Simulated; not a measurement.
Run report: AlHO2, geometry relaxation (part 1 of 2)

The run: geometry relaxation of AlHO2 (16 atoms in the cell). Method and program: DFT PBEsol, scalar-relativistic, plane waves, PAW, no spin polarisation.

The structure derives from an entry of the Crystallography Open Database. Figures and captions count atoms from 1; the log counts them from 0 in places.

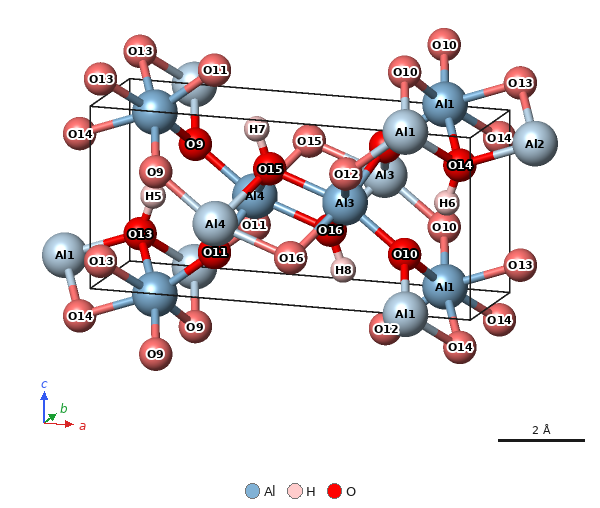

**Figure 1.** The structure as given in the input (ball-and-stick view of the cell of the calculation, seen slightly off an axis; neighbours outside the cell are drawn fainter; atoms are numbered from 1 in the order of the input).

Input file:
```yaml
crystal:
  lattice:
    - [9.4253, 0.0, 0.0]
    - [0.0, 2.8452, 0.0]
    - [0.0, 0.0, 4.4007]
  atoms:
    - { symbol: Al, position: [0.85544, 0.75, 0.04476] }
    - { symbol: Al, position: [0.14456, 0.25, 0.95524] }
    - { symbol: Al, position: [0.64456, 0.25, 0.54476] }
    - { symbol: Al, position: [0.35544, 0.75, 0.45524] }
    - { symbol: H, position: [0.0876, 0.75, 0.4095] }
    - { symbol: H, position: [0.9124, 0.25, 0.5905] }
    - { symbol: H, position: [0.4124, 0.25, 0.9095] }
    - { symbol: H, position: [0.5876, 0.75, 0.0905] }
    - { symbol: O, position: [0.19882, 0.75, 0.71228] }
    - { symbol: O, position: [0.80118, 0.25, 0.28772] }
    - { symbol: O, position: [0.30118, 0.25, 0.21228] }
    - { symbol: O, position: [0.69882, 0.75, 0.78772] }
    - { symbol: O, position: [0.0535, 0.75, 0.19698] }
    - { symbol: O, position: [0.9465, 0.25, 0.80302] }
    - { symbol: O, position: [0.4465, 0.25, 0.69698] }
    - { symbol: O, position: [0.5535, 0.75, 0.30302] }
basis:
  ecutwfc: 420
kpoints:
  mp_grid: { grid: [2, 8, 4] }
hamiltonian:
  xc: pbesol
scf:
  occupations: { method: gaussian, width: 0.1 }
output:
  forces: true
  stress: true
  eigenvalues: true
relax:
  adjacent_minimum: "off"
  f_tol: 0.05
  max_steps: 80
  cell: { stress_tol: 0.5 }
```

Command:
```bash
dft run input.yaml --threads 4 --pin off --max-ram 10240MiB --backend cpu --events-out ev --progress --plain --runs-dir out
```

The program's output:
```
Engine: dft, x86_64-unknown-linux-gnu
Pseudopotentials: kind: paw
Pseudopotential: Al, paw, valence charge 3, recommended cutoff 420 eV (normal), Al.paw
Pseudopotential: H, paw, valence charge 1, recommended cutoff 420 eV (normal), H.paw
Pseudopotential: O, paw, valence charge 6, recommended cutoff 420 eV (normal), O.paw
Functional definition: PBEsol
  exchange = pbesol_x
  correlation = pbesol_c
Crystal: 16 atoms, lattice volume = 118.013 Å³
Basis set: ecut = 420 eV, 2313 PW (Γ), exchange–correlation on 128×40×60 points (8 copies of the dense FFT grid, shifted against one another)
Bands: 48, of which v1, the nominal top of the filled ones, is band 32 counted from 1 (31 counted from 0)
Symmetry: 8 space group operations
Space group: Pnma (ITA 62), of the structure as read, at distance tolerance 4.9e-5 Å
k-points: 30 of 64
Non-local potential: Al, projectors of the file, l = 0: 2, l = 1: 2, l = 2: 1
Non-local potential: H, projectors of the file, l = 0: 2, l = 1: 1
Non-local potential: O, projectors of the file, l = 0: 2, l = 1: 2, l = 2: 1
PAW form: soft (Blöchl's): semilocal exchange-correlation on the pseudo side does not see the compensation charge
PAW frozen core: Al, regenerated for the run's functional, and the local potential with it (the file was generated under x = pbe(κ = 0.804, μ = 0.2195149727645171), c = pbe(β = 0.06672455060314922))
PAW frozen core: O, regenerated for the run's functional, and the local potential with it (the file was generated under x = pbe(κ = 0.804, μ = 0.2195149727645171), c = pbe(β = 0.06672455060314922))
PAW one-centre angular grid: Al, 110 points (default); XC on 64 Gauss nodes
PAW one-centre angular grid: H, 110 points (default); XC on 64 Gauss nodes
PAW one-centre angular grid: O, 110 points (default); XC on 64 Gauss nodes
Initial density: superposition of atomic densities (neutral atoms: chi_scale 0, normalization atom), corrected by the library's trained network
Initial wavefunctions: pseudopotential atomic-orbital guess
Functional: x = pbesol(κ = 0.804, μ = 0.12345679012345678), c = pbesol(β = 0.046)
SCF iter   1: F=—  HF=-6665.116099 eV  |F-HF|=—  |Δ(HF+E_count)|=         —  Δρ=1.38e-2  dr2=1.69e-1  ethr=1.77e-3  ⟨swp⟩=7.9  Hψ=7388  notcnv=0  defer=39
preconditioner: auto → Resta (q_TF=auto, 2.464 Å⁻¹)  ε∞=3.3  [insulator: Δε(μ)=5.528 eV  Ē_g=18.072 eV  σ=0.100 eV  W_gap=1.00  n_scr=26 (ndim 8)  ℏωp=27.3 eV  f_vac=0.001  D(μ)=0.00/eV (n_scr^D=0)  ε∞_Penn≈3.3]
SCF iter   2: F=—  HF=-6665.062844 eV  |F-HF|=—  |Δ(HF+E_count)|=   5.33e-2  Δρ=2.42e-3  dr2=3.62e-3  ethr=2.64e-4  ⟨swp⟩=2.4  Hψ=2646  notcnv=0  defer=269
SCF iter   3: F=—  HF=-6665.062872 eV  |F-HF|=—  |Δ(HF+E_count)|=   2.80e-5  Δρ=1.25e-3  dr2=1.07e-3  ethr=5.65e-6  ⟨swp⟩=1.8  Hψ=1549  notcnv=0  defer=269
SCF iter   4: F=—  HF=-6665.062961 eV  |F-HF|=—  |Δ(HF+E_count)|=   8.91e-5  Δρ=3.09e-4  dr2=8.25e-5  ethr=1.67e-6  ⟨swp⟩=2.3  Hψ=1979  notcnv=0  defer=269
SCF iter   5: F=—  HF=-6665.062883 eV  |F-HF|=—  |Δ(HF+E_count)|=   7.79e-5  Δρ=8.88e-5  dr2=5.37e-6  ethr=1.29e-7  ⟨swp⟩=2.0  Hψ=1903  notcnv=0  defer=269
SCF iter   6: F=—  HF=-6665.062887 eV  |F-HF|=—  |Δ(HF+E_count)|=   3.93e-6  Δρ=1.73e-5  dr2=2.47e-7  ethr=8.39e-9  ⟨swp⟩=2.3  Hψ=2072  notcnv=0  defer=269
SCF iter   7: F=-6665.062887 eV  HF=-6665.062887 eV  |F-HF|=4.05e-9  |Δ(HF+E_count)|=   7.36e-8  Δρ=3.16e-6  dr2=8.01e-9  ethr=1.56e-10  ⟨swp⟩=12.2  Hψ=7248  notcnv=0
SCF 1 converged in 7 iterations: F = -6665.062887 eV  dr2 = 8.01e-9
  greatest PAW one-centre occupation: 0.861 electrons in one spin orbital (limit 2), on the O atom at site 15 (counted from 0), in its partial waves of l = 0
relax step   1: F+E_penalty+E_count = -6665.06288694 eV  Δ(F+E_penalty+E_count) = +0.000e0 eV  max|allowed force component| = 7.703e-1 eV/Å  Δτ_max = 0.0000 Å  P = +2.127 GPa  Ω = 118.013 Å³  (7 SCF iters, dr2 threshold 1.00e-7 eV, accepted)
Crystal: 16 atoms, lattice volume = 118.200 Å³
Initial density: handed on by an earlier stage of this run
Initial wavefunctions: those handed on with the density
iter 1 solved again at ethr=6.24e-6 eV; its pass at ethr=3.10e-3 eV (dr2=4.00e-3 eV) is discarded
SCF iter   1: F=—  HF=-6665.098786 eV  |F-HF|=—  |Δ(HF+E_count)|=         —  Δρ=2.33e-3  dr2=4.07e-3  ethr=6.24e-6  ⟨swp⟩=2.6  Hψ=5740  notcnv=0
preconditioner: auto → Resta (q_TF=auto, 2.463 Å⁻¹)  ε∞=3.3  [insulator: Δε(μ)=5.627 eV  Ē_g=18.095 eV  σ=0.100 eV  W_gap=1.00  n_scr=26 (ndim 8)  ℏωp=27.3 eV  f_vac=0.000  D(μ)=0.00/eV (n_scr^D=0)  ε∞_Penn≈3.3]
SCF iter   2: F=—  HF=-6665.097813 eV  |F-HF|=—  |Δ(HF+E_count)|=   9.73e-4  Δρ=1.06e-3  dr2=8.48e-4  ethr=6.24e-6  ⟨swp⟩=2.8  Hψ=2398  notcnv=0
SCF iter   3: F=—  HF=-6665.097549 eV  |F-HF|=—  |Δ(HF+E_count)|=   2.64e-4  Δρ=3.58e-4  dr2=1.21e-4  ethr=1.33e-6  ⟨swp⟩=2.0  Hψ=2161  notcnv=0
SCF iter   4: F=—  HF=-6665.097520 eV  |F-HF|=—  |Δ(HF+E_count)|=   2.94e-5  Δρ=6.34e-5  dr2=5.14e-6  ethr=1.89e-7  ⟨swp⟩=2.9  Hψ=2554  notcnv=0
SCF iter   5: F=-6665.097519 eV  HF=-6665.097520 eV  |F-HF|=8.68e-7  |Δ(HF+E_count)|=   3.17e-7  Δρ=3.96e-5  dr2=1.27e-6  ethr=2.50e-9  ⟨swp⟩=8.1  Hψ=6854  notcnv=0
SCF 2 converged in 5 iterations: F = -6665.097519 eV  dr2 = 1.27e-6
relax step   2: F+E_penalty+E_count = -6665.09751895 eV  Δ(F+E_penalty+E_count) = -3.463e-2 eV  max|allowed force component| = 3.997e-1 eV/Å  Δτ_max = 0.0134 Å  P = +0.941 GPa  Ω = 118.200 Å³  energy of the carried Pulay correction = -1.169e-3 eV  (5 SCF iters, dr2 threshold 1.60e-6 eV, accepted)
Crystal: 16 atoms, lattice volume = 117.979 Å³
iter 1 solved again at ethr=2.84e-5 eV; its pass at ethr=3.10e-3 eV (dr2=1.82e-2 eV) is discarded
SCF iter   1: F=—  HF=-6665.140307 eV  |F-HF|=—  |Δ(HF+E_count)|=         —  Δρ=4.53e-3  dr2=1.83e-2  ethr=2.84e-5  ⟨swp⟩=2.0  Hψ=6252  notcnv=0
preconditioner: auto → Resta (q_TF=auto, 2.464 Å⁻¹)  ε∞=3.3  [insulator: Δε(μ)=5.717 eV  Ē_g=18.067 eV  σ=0.100 eV  W_gap=1.00  n_scr=26 (ndim 8)  ℏωp=27.3 eV  f_vac=0.000  D(μ)=0.00/eV (n_scr^D=0)  ε∞_Penn≈3.3]
SCF iter   2: F=—  HF=-6665.136344 eV  |F-HF|=—  |Δ(HF+E_count)|=   3.96e-3  Δρ=2.44e-3  dr2=5.18e-3  ethr=2.84e-5  ⟨swp⟩=1.0  Hψ=1440  notcnv=0
SCF iter   3: F=—  HF=-6665.135093 eV  |F-HF|=—  |Δ(HF+E_count)|=   1.25e-3  Δρ=8.13e-4  dr2=6.06e-4  ethr=8.10e-6  ⟨swp⟩=2.1  Hψ=2014  notcnv=0
SCF iter   4: F=—  HF=-6665.134796 eV  |F-HF|=—  |Δ(HF+E_count)|=   2.96e-4  Δρ=1.79e-4  dr2=2.59e-5  ethr=9.47e-7  ⟨swp⟩=2.1  Hψ=2044  notcnv=0
SCF iter   5: F=—  HF=-6665.134797 eV  |F-HF|=—  |Δ(HF+E_count)|=   1.11e-6  Δρ=8.62e-5  dr2=6.85e-6  ethr=4.05e-8  ⟨swp⟩=2.0  Hψ=2244  notcnv=0
SCF iter   6: F=-6665.134796 eV  HF=-6665.134796 eV  |F-HF|=7.52e-8  |Δ(HF+E_count)|=   1.42e-6  Δρ=2.09e-5  dr2=3.35e-7  ethr=2.50e-9  ⟨swp⟩=6.6  Hψ=7023  notcnv=0
SCF 3 converged in 6 iterations: F = -6665.134796 eV  dr2 = 3.35e-7
  greatest PAW one-centre occupation: 0.860 electrons in one spin orbital (limit 2), on the O atom at site 15 (counted from 0), in its partial waves of l = 0
relax step   3: F+E_penalty+E_count = -6665.13479609 eV  Δ(F+E_penalty+E_count) = -3.728e-2 eV  max|allowed force component| = 2.401e-1 eV/Å  Δτ_max = 0.0332 Å  P = -0.258 GPa  Ω = 117.979 Å³  energy of the carried Pulay correction = +2.140e-4 eV  (6 SCF iters, dr2 threshold 1.60e-6 eV, accepted)
Crystal: 16 atoms, lattice volume = 117.617 Å³
iter 1 solved again at ethr=1.10e-5 eV; its pass at ethr=3.10e-3 eV (dr2=7.02e-3 eV) is discarded
SCF iter   1: F=—  HF=-6665.151705 eV  |F-HF|=—  |Δ(HF+E_count)|=         —  Δρ=2.72e-3  dr2=7.06e-3  ethr=1.10e-5  ⟨swp⟩=2.5  Hψ=6096  notcnv=0
preconditioner: auto → Resta (q_TF=auto, 2.465 Å⁻¹)  ε∞=3.3  [insulator: Δε(μ)=5.808 eV  Ē_g=18.093 eV  σ=0.100 eV  W_gap=1.00  n_scr=26 (ndim 8)  ℏωp=27.4 eV  f_vac=0.000  D(μ)=0.00/eV (n_scr^D=0)  ε∞_Penn≈3.3]
SCF iter   2: F=—  HF=-6665.150079 eV  |F-HF|=—  |Δ(HF+E_count)|=   1.63e-3  Δρ=1.45e-3  dr2=1.79e-3  ethr=1.10e-5  ⟨swp⟩=2.1  Hψ=1847  notcnv=0
SCF iter   3: F=—  HF=-6665.149677 eV  |F-HF|=—  |Δ(HF+E_count)|=   4.01e-4  Δρ=6.20e-4  dr2=3.71e-4  ethr=2.79e-6  ⟨swp⟩=2.2  Hψ=2097  notcnv=0
SCF iter   4: F=—  HF=-6665.149407 eV  |F-HF|=—  |Δ(HF+E_count)|=   2.70e-4  Δρ=1.10e-4  dr2=7.94e-6  ethr=5.79e-7  ⟨swp⟩=2.5  Hψ=2092  notcnv=0
SCF iter   5: F=-6665.149408 eV  HF=-6665.149408 eV  |F-HF|=1.24e-8  |Δ(HF+E_count)|=   7.27e-7  Δρ=1.60e-5  dr2=2.31e-7  ethr=2.50e-9  ⟨swp⟩=8.7  Hψ=7040  notcnv=0
SCF 4 converged in 5 iterations: F = -6665.149408 eV  dr2 = 2.31e-7
relax step   4: F+E_penalty+E_count = -6665.14940809 eV  Δ(F+E_penalty+E_count) = -1.461e-2 eV  max|allowed force component| = 1.800e-1 eV/Å  Δτ_max = 0.0198 Å  P = -0.412 GPa  Ω = 117.617 Å³  energy of the carried Pulay correction = +2.478e-3 eV  (5 SCF iters, dr2 threshold 1.60e-6 eV, accepted)
Crystal: 16 atoms, lattice volume = 117.255 Å³
Basis set: ecut = 420 eV, 2301 PW (Γ), exchange–correlation on 128×40×60 points (8 copies of the dense FFT grid, shifted against one another)
iter 1 solved again at ethr=5.55e-6 eV; its pass at ethr=3.10e-3 eV (dr2=3.55e-3 eV) is discarded
SCF iter   1: F=—  HF=-6665.158256 eV  |F-HF|=—  |Δ(HF+E_count)|=         —  Δρ=2.08e-3  dr2=3.65e-3  ethr=5.55e-6  ⟨swp⟩=2.8  Hψ=6025  notcnv=0
preconditioner: auto → Resta (q_TF=auto, 2.466 Å⁻¹)  ε∞=3.3  [insulator: Δε(μ)=5.865 eV  Ē_g=18.131 eV  σ=0.100 eV  W_gap=1.00  n_scr=26 (ndim 8)  ℏωp=27.4 eV  f_vac=0.000  D(μ)=0.00/eV (n_scr^D=0)  ε∞_Penn≈3.3]
SCF iter   2: F=—  HF=-6665.157431 eV  |F-HF|=—  |Δ(HF+E_count)|=   8.25e-4  Δρ=9.96e-4  dr2=7.26e-4  ethr=5.55e-6  ⟨swp⟩=2.8  Hψ=2141  notcnv=0
SCF iter   3: F=—  HF=-6665.157080 eV  |F-HF|=—  |Δ(HF+E_count)|=   3.51e-4  Δρ=4.14e-4  dr2=1.37e-4  ethr=1.13e-6  ⟨swp⟩=2.8  Hψ=2185  notcnv=0
SCF iter   4: F=—  HF=-6665.157055 eV  |F-HF|=—  |Δ(HF+E_count)|=   2.55e-5  Δρ=7.31e-5  dr2=3.06e-6  ethr=2.14e-7  ⟨swp⟩=2.7  Hψ=2177  notcnv=0
SCF iter   5: F=-6665.157055 eV  HF=-6665.157056 eV  |F-HF|=1.60e-7  |Δ(HF+E_count)|=   9.52e-7  Δρ=2.25e-5  dr2=3.46e-7  ethr=2.50e-9  ⟨swp⟩=8.6  Hψ=6722  notcnv=0
SCF 5 converged in 5 iterations: F = -6665.157055 eV  dr2 = 3.46e-7
relax step   5: F+E_penalty+E_count = -6665.15705543 eV  Δ(F+E_penalty+E_count) = -7.647e-3 eV  max|allowed force component| = 7.431e-2 eV/Å  Δτ_max = 0.0127 Å  P = -0.114 GPa  Ω = 117.255 Å³  energy of the carried Pulay correction = +4.751e-3 eV  (5 SCF iters, dr2 threshold 1.60e-6 eV, accepted)
Crystal: 16 atoms, lattice volume = 117.172 Å³
Basis set: ecut = 420 eV, 2293 PW (Γ), exchange–correlation on 128×40×60 points (8 copies of the dense FFT grid, shifted against one another)
iter 1 solved again at ethr=8.24e-7 eV; its pass at ethr=3.10e-3 eV (dr2=5.27e-4 eV) is discarded
SCF iter   1: F=—  HF=-6665.157978 eV  |F-HF|=—  |Δ(HF+E_count)|=         —  Δρ=9.45e-4  dr2=5.11e-4  ethr=8.24e-7  ⟨swp⟩=2.9  Hψ=5856  notcnv=0
preconditioner: auto → Resta (q_TF=auto, 2.467 Å⁻¹)  ε∞=3.3  [insulator: Δε(μ)=5.884 eV  Ē_g=18.139 eV  σ=0.100 eV  W_gap=1.00  n_scr=26 (ndim 8)  ℏωp=27.4 eV  f_vac=0.000  D(μ)=0.00/eV (n_scr^D=0)  ε∞_Penn≈3.3]
SCF iter   2: F=—  HF=-6665.157866 eV  |F-HF|=—  |Δ(HF+E_count)|=   1.12e-4  Δρ=4.59e-4  dr2=1.16e-4  ethr=7.99e-7  ⟨swp⟩=2.1  Hψ=2089  notcnv=0
SCF iter   3: F=—  HF=-6665.157644 eV  |F-HF|=—  |Δ(HF+E_count)|=   2.22e-4  Δρ=1.02e-4  dr2=8.06e-6  ethr=1.82e-7  ⟨swp⟩=2.0  Hψ=2054  notcnv=0
SCF iter   4: F=—  HF=-6665.157642 eV  |F-HF|=—  |Δ(HF+E_count)|=   1.37e-6  Δρ=3.05e-5  dr2=6.59e-7  ethr=1.26e-8  ⟨swp⟩=2.0  Hψ=2154  notcnv=0
SCF iter   5: F=-6665.157643 eV  HF=-6665.157643 eV  |F-HF|=1.06e-9  |Δ(HF+E_count)|=   1.24e-7  Δρ=6.45e-6  dr2=3.41e-8  ethr=5.39e-10  ⟨swp⟩=7.9  Hψ=6129  notcnv=0
SCF 6 converged in 5 iterations: F = -6665.157643 eV  dr2 = 3.41e-8
relax step   6: F+E_penalty+E_count = -6665.15764258 eV  Δ(F+E_penalty+E_count) = -5.871e-4 eV  max|allowed force component| = 4.680e-2 eV/Å  Δτ_max = 0.0054 Å  P = -0.117 GPa  Ω = 117.172 Å³  energy of the carried Pulay correction = +5.278e-3 eV  (5 SCF iters, dr2 threshold 3.45e-7 eV, accepted)
Initial wavefunctions: pseudopotential atomic-orbital guess (no wavefunctions were taken with the density)
iter 1 solved again at ethr=5.61e-8 eV; its pass at ethr=3.10e-3 eV (dr2=3.59e-5 eV) is discarded
SCF iter   1: F=—  HF=-6665.152416 eV  |F-HF|=—  |Δ(HF+E_count)|=         —  Δρ=1.04e-4  dr2=1.78e-6  ethr=5.61e-8  ⟨swp⟩=3.4  Hψ=11435  notcnv=0
preconditioner: auto → Resta (q_TF=auto, 2.467 Å⁻¹)  ε∞=3.3  [insulator: Δε(μ)=5.884 eV  Ē_g=18.140 eV  σ=0.100 eV  W_gap=1.00  n_scr=26 (ndim 8)  ℏωp=27.4 eV  f_vac=0.000  D(μ)=0.00/eV (n_scr^D=0)  ε∞_Penn≈3.3]
SCF iter   2: F=—  HF=-6665.152216 eV  |F-HF|=—  |Δ(HF+E_count)|=   2.00e-4  Δρ=5.00e-5  dr2=4.01e-7  ethr=2.77e-9  ⟨swp⟩=2.2  Hψ=2203  notcnv=0
SCF iter   3: F=—  HF=-6665.152217 eV  |F-HF|=—  |Δ(HF+E_count)|=   6.47e-7  Δρ=1.37e-5  dr2=3.20e-8  ethr=6.26e-10  ⟨swp⟩=2.3  Hψ=2354  notcnv=0
SCF iter   4: F=-6665.152217 eV  HF=-6665.152217 eV  |F-HF|=5.00e-11  |Δ(HF+E_count)|=   4.64e-8  Δρ=1.07e-6  dr2=7.80e-10  ethr=2.50e-11  ⟨swp⟩=8.1  Hψ=5067  notcnv=0
SCF 7 converged in 4 iterations: F = -6665.152217 eV  dr2 = 7.80e-10
relax step   7: F+E_penalty+E_count = -6665.15221713 eV  Δ(F+E_penalty+E_count) = +5.425e-3 eV  max|allowed force component| = 4.768e-2 eV/Å  Δτ_max = 0.0000 Å  P = -0.193 GPa  Ω = 117.172 Å³  stress off target by 4.18e-1 GPa  SCF on the basis re-selected at this cell (its energy is not comparable with the rows above)  (4 SCF iters)
```

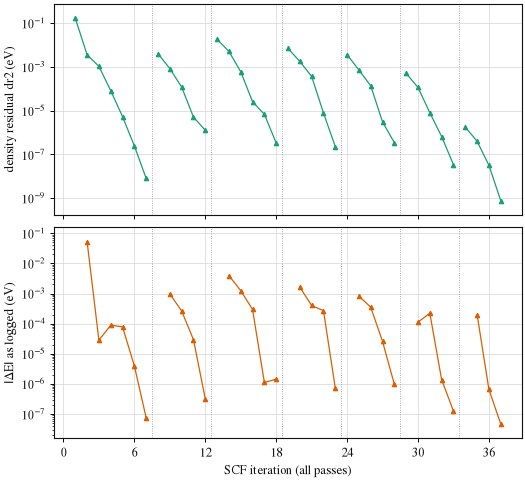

**Figure 2.** Convergence of the self-consistent field: density residual dr2 and size of the energy change against the SCF iteration. The dotted lines part the SCF passes of the relaxation: geometry steps, rejected trials and re-solves on a re-selected basis. The 7 passes take 4 to 7 iterations each, 37 in all.

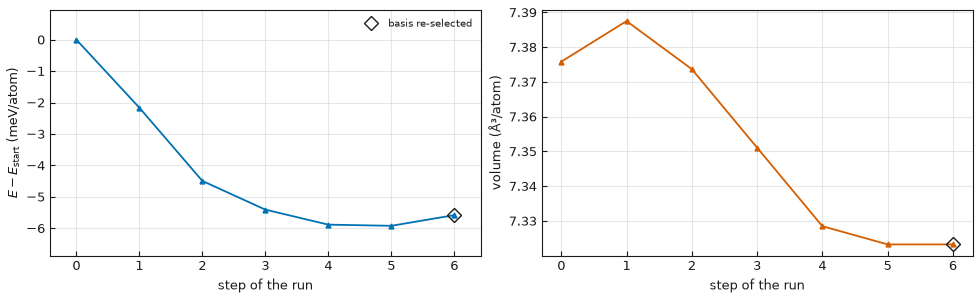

**Figure 3.** Progress of the relaxation, step by step (the first geometry is step 0 here and step 1 in the log).

Cost: the PBEsol cell relaxation behind this (16 atoms in its input) took 8.5 s on 4 threads of AMD EPYC 9R45 (Zen 5), with a peak memory of 0.57 GiB. The host was shared with other jobs. The program was a development build.
